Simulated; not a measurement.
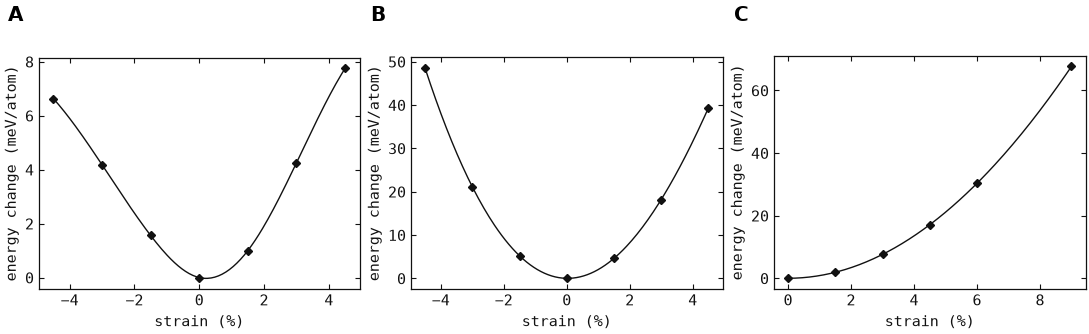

Each panel shows the energy change against strain for one of these solids: Al, Fm-3m (No. 225), 16.2 Å³/atom, strain kind uniaxial c; SnO₂, P4_2/mnm (No. 136), 12.2 Å³/atom, strain kind biaxial ab; TaN, P-6m2 (No. 187), 10.6 Å³/atom, strain kind shear ca.

Calculation: energy, stress and cell of a relaxed crystal along a series of strains, atoms and what the cell freedom names relaxed within the symmetry; stress is positive in compression; plane waves with PAW datasets, Γ-centred k mesh; energies extrapolated to zero smearing. Level: PBEsol, no spin polarisation.

Match the panels to the solids.

Answer. A is Al (energy change from 0.00 meV/atom to 7.75 meV/atom); B is SnO₂ (energy change from 0.00 meV/atom to 48.54 meV/atom); C is TaN (energy change from 0.00 meV/atom to 67.65 meV/atom).

For Al, limits of the calculation: given cell holds a small stress on this mesh; stress is not monotonic along the series.

For SnO₂, limits of the calculation: a crossing between the sampled k points may be missed.

Time and hardware: 20 timed runs behind this (inputs of 2 to 6 atoms) took 5.1 s to 2.1 min of wall time each (median 25 s), on one thread of various Arm Neoverse and Intel Xeon processors. The hosts were shared, and the program was a development build.
